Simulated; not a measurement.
# What a change does: single-point calculation on PtSe₂

System: PtSe₂ (P-3m1, 3 atoms in the cell).
Method of the first run: DFT PBEsol+D3(BJ), scalar-relativistic, plane waves, PAW, PAW set soft_1, no spin polarisation.

The structure derives from an entry of the Crystallography Open Database. Text and figures count atoms from 1; the logs count them from 0 in places.

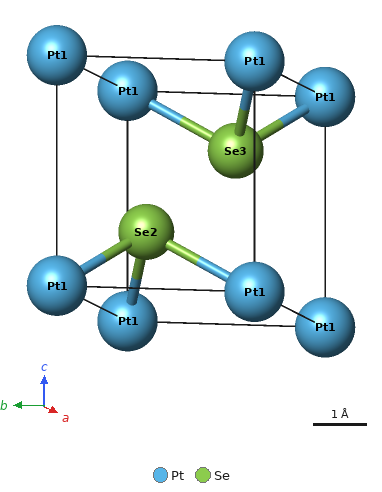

The structure (ball-and-stick view of the cell of the calculation, seen at an oblique angle; atoms are numbered from 1 in the order of the input).

## Input, the first run
```yaml
crystal:
  lattice:
    - [3.807816223, 0.0, 0.0]
    - [-1.9039081115, 3.297665582, 0.0]
    - [0.0, 0.0, 4.4635221766]
  atoms:
    - { symbol: Pt, position: [0.0, 0.0, 0.0] }
    - { symbol: Se, position: [0.3333333333, 0.6666666667, 0.2937509639] }
    - { symbol: Se, position: [0.6666666667, 0.3333333333, 0.7062490361] }
basis:
  ecutwfc: 420
kpoints:
  mp_grid: { grid: [12, 12, 8] }
hamiltonian:
  xc: pbesol
  pseudopotentials: { kind: paw, paw: { folder: soft_1 } }
  dispersion: d3bj
scf:
  occupations: { method: gaussian, width: 0.15 }
output:
  forces: true
  stress: true
  eigenvalues: true
```

Command:
```bash
dft run input.yaml --threads 1 --pin off --max-ram 2048MiB --backend cpu --events-out ev --progress --plain --runs-dir out
```

Hardware: 1 thread of Arm Neoverse V1, 24 GiB of memory available, shared host.

## Output, shortened to warnings, some set-up lines, iterations and results (the first run)
```
Warning: [file] the record states the generating functional pbe (its physics header spells it `PBE`), which answers neither for hamiltonian.xc's functional nor for the pbesol family's — results may be inconsistent (PPs are generated against a specific XC)
Warning: [file] the record states the generating functional pbe (its physics header spells it `PBE`), which answers neither for hamiltonian.xc's functional nor for the pbesol family's — results may be inconsistent (PPs are generated against a specific XC)
Basis set: ecut = 420 eV, 1119 PW (Γ), exchange–correlation on 54×54×60 points (8 copies of the dense FFT grid, shifted against one another)
Symmetry: 12 space group operations
k-points: 131 of 1152
Initial density: superposition of atomic densities (chi_scale 0.1, normalization cell, long waves kept (reshape's long-wave potential 0.00 eV rms))
[...]
SCF iter   1: F=—  HF=-23236.458362 eV  |F-HF|=—  |Δ(HF+E_count)|=         —  Δρ=4.67e-2  dr2=6.44e-1  ethr=3.10e-3  ⟨swp⟩=5.0  Hψ=14143  notcnv=0
SCF iter   2: F=—  HF=-23236.326145 eV  |F-HF|=—  |Δ(HF+E_count)|=   1.32e-1  Δρ=2.60e-2  dr2=2.30e-1  ethr=1.29e-3  ⟨swp⟩=2.0  Hψ=5535  notcnv=0  defer=69
SCF iter   3: F=—  HF=-23236.257714 eV  |F-HF|=—  |Δ(HF+E_count)|=   6.84e-2  Δρ=3.65e-3  dr2=1.77e-2  ethr=4.60e-4  ⟨swp⟩=2.0  Hψ=5593  notcnv=0  defer=69
SCF iter   4: F=—  HF=-23236.255240 eV  |F-HF|=—  |Δ(HF+E_count)|=   2.47e-3  Δρ=1.15e-3  dr2=1.64e-3  ethr=3.54e-5  ⟨swp⟩=2.0  Hψ=7181  notcnv=0  defer=69
SCF iter   5: F=—  HF=-23236.254334 eV  |F-HF|=—  |Δ(HF+E_count)|=   9.06e-4  Δρ=6.21e-4  dr2=3.64e-4  ethr=3.28e-6  ⟨swp⟩=2.0  Hψ=6554  notcnv=0  defer=69
SCF iter   6: F=—  HF=-23236.254255 eV  |F-HF|=—  |Δ(HF+E_count)|=   7.94e-5  Δρ=1.65e-4  dr2=1.70e-5  ethr=7.29e-7  ⟨swp⟩=2.0  Hψ=5029  notcnv=0  defer=69
SCF iter   7: F=—  HF=-23236.254246 eV  |F-HF|=—  |Δ(HF+E_count)|=   8.88e-6  Δρ=4.57e-5  dr2=1.79e-6  ethr=3.40e-8  ⟨swp⟩=2.0  Hψ=6497  notcnv=0  defer=69
SCF iter   8: F=—  HF=-23236.254246 eV  |F-HF|=—  |Δ(HF+E_count)|=   1.82e-7  Δρ=1.48e-5  dr2=2.24e-7  ethr=3.58e-9  ⟨swp⟩=2.1  Hψ=5274  notcnv=0  defer=69
SCF iter   9: F=-23236.254246 eV  HF=-23236.254246 eV  |F-HF|=1.06e-9  |Δ(HF+E_count)|=   1.55e-8  Δρ=4.27e-6  dr2=1.15e-8  ethr=2.00e-10  ⟨swp⟩=6.7  Hψ=16487  notcnv=0
SCF 1 converged in 9 iterations: F = -23236.254246 eV  dr2 = 1.15e-8
SCF converged after 9 iterations
Free energy (F): -23236.254246 eV
Harris-Foulkes:  -23236.254246 eV  (|F-HF|=1.06e-9)
Internal energy: -23236.244726 eV  (E = F + TS)
E sigma→0 (E₀):  -23236.249486 eV
Entropy (-TS):   -0.009520 eV (-3.173 meV/atom)
Fermi energy:    14.097889 eV
--- Per-component energies (eV) ---
  E_band       = -908.214536
  E_kinetic    = 817.763817
  E_local      = -6451.229668  (includes V_loc(G=0)·N_el)
  E_nonlocal   = -496.778151
  E_hartree    = 3187.451895
  E_xc         = -400.438320
  E_vxc        = -452.032512  (∫ρ·V_xc dr)
  E_paw        = -13519.571306  (= ΣΔE_a)
  E_vpaw       = -700.841863  (= ΣTr[D̂ρ^β])
  E_aug_tail   = 0.000378  (compensation charges beyond the density's cutoff)
  E_ewald      = -6374.353624
  E_disp       = -1.393681  (pairwise vdW)
  E_core_change = 2.303935  (= ΣΔE_core)
  E_smearing   = -0.009520  (= −TS)
  E_closure    = 0.000000  (closes the sum)
  Σ components = -23236.254246   (vs F -23236.254246, Δ=0.00e0)
--- Forces (eV/Å), atoms counted from 1 ---
  atom   1  Pt    -0.00000000     0.00000000     0.00000000
  atom   2  Se     0.00000000    -0.00000000    -1.24638284
  atom   3  Se     0.00000000     0.00000000     1.24638284
  max |Σ_I F_I| component: 5.78e-19 eV/Å
--- Stress (GPa, compression-positive) ---
       -7.240986       0.000000       0.000000
        0.000000      -7.240986      -0.000000
        0.000000      -0.000000      -2.887467
  P = ⅓ Tr σ = -5.7898 GPa (-57.898 kbar)
```

For the second run the input was changed thus:
```diff
-    - { symbol: Se, position: [0.3333333333, 0.6666666667, 0.2937509639] }
-    - { symbol: Se, position: [0.6666666667, 0.3333333333, 0.7062490361] }
+    - { symbol: Se, position: [0.3333333333, 0.6666666667, 0.2721511594] }
+    - { symbol: Se, position: [0.6666666667, 0.3333333333, 0.7278488406] }
-  ecutwfc: 420
+  ecutwfc: "800 eV"
+  convergence: { dr2_threshold: 1.0e-09 }
+  mixing: { preconditioner: ldos }
```

How does the second run compare with the first run?

With the same functional and potentials, the second run lies 43.4 meV per atom lower (other lines of the input change too). The pressure goes from −5.79 to −1.66 GPa. The largest force goes from 1.246 to 0.024 eV/Å. The SCF takes 8 iterations against 9. The plane waves at Γ go from 1119 to 2955. On the same kind of shared host the second run took about 3 times as long.

## Output, shortened to warnings, some set-up lines, iterations and results (the second run)
```
Warning: [file] the record states the generating functional pbe (its physics header spells it `PBE`), which answers neither for hamiltonian.xc's functional nor for the pbesol family's — results may be inconsistent (PPs are generated against a specific XC)
Warning: [file] the record states the generating functional pbe (its physics header spells it `PBE`), which answers neither for hamiltonian.xc's functional nor for the pbesol family's — results may be inconsistent (PPs are generated against a specific XC)
Warning: output.stress: scf.convergence.dr2_threshold = 1e-9 eV is looser than the 3e-10 eV advised for a printed stress (1e-10 eV for each atom of the cell: 3). What an SCF threshold leaves in a stress goes as its square root, and in the free energy as the threshold itself, and one threshold admits the most on a small cell: of the crystals measured, under no hybrid functional and no lock of the …
Basis set: ecut = 800 eV, 2955 PW (Γ), exchange–correlation on 72×72×90 points (8 copies of the dense FFT grid, shifted against one another)
Symmetry: 12 space group operations
k-points: 131 of 1152
Initial density: superposition of atomic densities (chi_scale 0.1, normalization cell, long waves kept (reshape's long-wave potential 0.00 eV rms))
[...]
SCF iter   1: F=—  HF=-23236.586880 eV  |F-HF|=—  |Δ(HF+E_count)|=         —  Δρ=4.99e-2  dr2=7.07e-1  ethr=3.10e-3  ⟨swp⟩=5.1  Hψ=14293  notcnv=0
SCF iter   2: F=—  HF=-23236.473899 eV  |F-HF|=—  |Δ(HF+E_count)|=   1.13e-1  Δρ=2.14e-2  dr2=2.75e-1  ethr=1.41e-3  ⟨swp⟩=2.0  Hψ=8707  notcnv=0  defer=73
SCF iter   3: F=—  HF=-23236.388636 eV  |F-HF|=—  |Δ(HF+E_count)|=   8.53e-2  Δρ=4.67e-3  dr2=1.33e-2  ethr=5.49e-4  ⟨swp⟩=2.0  Hψ=7585  notcnv=0  defer=73
SCF iter   4: F=—  HF=-23236.384471 eV  |F-HF|=—  |Δ(HF+E_count)|=   4.17e-3  Δρ=8.99e-4  dr2=5.83e-4  ethr=2.66e-5  ⟨swp⟩=2.9  Hψ=7491  notcnv=0  defer=71
SCF iter   5: F=—  HF=-23236.384379 eV  |F-HF|=—  |Δ(HF+E_count)|=   9.16e-5  Δρ=1.91e-4  dr2=3.47e-5  ethr=1.17e-6  ⟨swp⟩=2.0  Hψ=4925  notcnv=0  defer=71
SCF iter   6: F=—  HF=-23236.384363 eV  |F-HF|=—  |Δ(HF+E_count)|=   1.62e-5  Δρ=3.35e-5  dr2=6.09e-7  ethr=6.94e-8  ⟨swp⟩=2.0  Hψ=5058  notcnv=0  defer=71
SCF iter   7: F=—  HF=-23236.384354 eV  |F-HF|=—  |Δ(HF+E_count)|=   9.12e-6  Δρ=4.97e-6  dr2=1.46e-8  ethr=1.22e-9  ⟨swp⟩=2.0  Hψ=6142  notcnv=0  defer=71
SCF iter   8: F=-23236.384354 eV  HF=-23236.384354 eV  |F-HF|=6.33e-10  |Δ(HF+E_count)|=   3.78e-9  Δρ=1.55e-6  dr2=6.32e-10  ethr=2.00e-12  ⟨swp⟩=7.7  Hψ=17570  notcnv=0
SCF 1 converged in 8 iterations: F = -23236.384354 eV  dr2 = 6.32e-10
SCF converged after 8 iterations
Free energy (F): -23236.384354 eV
Harris-Foulkes:  -23236.384354 eV  (|F-HF|=6.33e-10)
Internal energy: -23236.375762 eV  (E = F + TS)
E sigma→0 (E₀):  -23236.380058 eV
Entropy (-TS):   -0.008592 eV (-2.864 meV/atom)
Fermi energy:    14.246305 eV
--- Per-component energies (eV) ---
  E_band       = -911.111043
  E_kinetic    = 819.505041
  E_local      = -6573.426255  (includes V_loc(G=0)·N_el)
  E_nonlocal   = -496.968526
  E_hartree    = 3246.903417
  E_xc         = -401.267709
  E_vxc        = -453.118749  (∫ρ·V_xc dr)
  E_paw        = -13519.605645  (= ΣΔE_a)
  E_vpaw       = -700.909428  (= ΣTr[D̂ρ^β])
  E_aug_tail   = 0.000007  (compensation charges beyond the density's cutoff)
  E_ewald      = -6312.425991
  E_disp       = -1.394037  (pairwise vdW)
  E_core_change = 2.303935  (= ΣΔE_core)
  E_smearing   = -0.008592  (= −TS)
  E_closure    = 0.000000  (closes the sum)
  Σ components = -23236.384354   (vs F -23236.384354, Δ=0.00e0)
--- Forces (eV/Å), atoms counted from 1 ---
  atom   1  Pt    -0.00000000    -0.00000000     0.00000000
  atom   2  Se    -0.00000000    -0.00000000    -0.02404164
  atom   3  Se     0.00000000     0.00000000     0.02404164
  max |Σ_I F_I| component: 5.78e-19 eV/Å
--- Stress (GPa, compression-positive) ---
       -3.148020       0.000000       0.000000
        0.000000      -3.148020      -0.000000
        0.000000       0.000000       1.313006
  P = ⅓ Tr σ = -1.6610 GPa (-16.610 kbar)
```

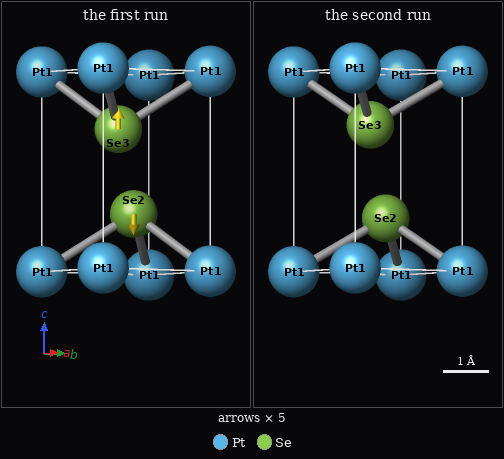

The two input geometries at one scale (ball-and-stick view of the cell of the calculation, seen at an oblique angle). The yellow arrows on the first give the shifts of the atoms relative to the cell, with their mean removed, magnified 5 times. The largest moves, 0.096 Å, are those of Se2 and Se3. Pt stays in place. (The mean shift of all atoms is removed.) The cell doesn't change. Among the contacts that change: Pt1–Se2 2.560 → 2.512 Å.

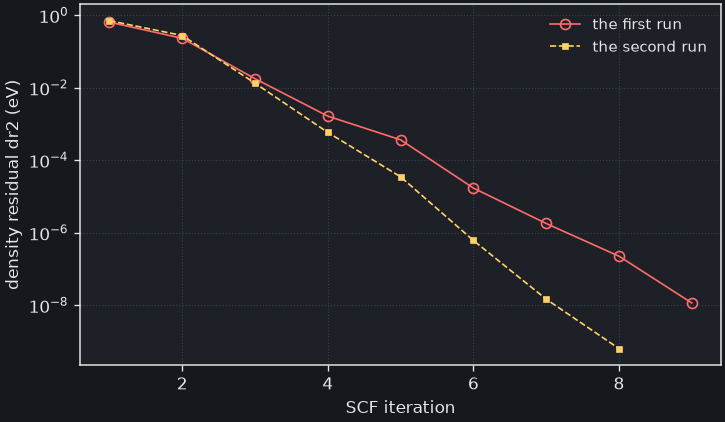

Convergence of the two runs: density residual dr2 against the SCF iteration. The first run takes 9 iterations in all, and the second run takes 8.

## The two runs side by side

```csv
quantity,the first run,the second run
outcome,converged,converged
free energy per atom (eV),−7745.4181,−7745.4615
"energy per atom, smearing taken to zero (eV)",−7745.4165,−7745.4600
gap on the mesh (eV),0.00,0.00
pressure (GPa),−5.79,−1.66
largest force (eV/Å),1.246,0.024
SCF iterations,9,8
irreducible k-points,131,131
plane waves at Γ,1119,2955
wall time (shared host),13 s,38 s
```

For both runs: Spin–orbit coupling is left out, which matters for Pt. For the first run: Warnings: the PAW datasets were made with another functional. For the second run: Warnings: the PAW datasets were made with another functional; the SCF threshold is looser than advised for the printed stress.
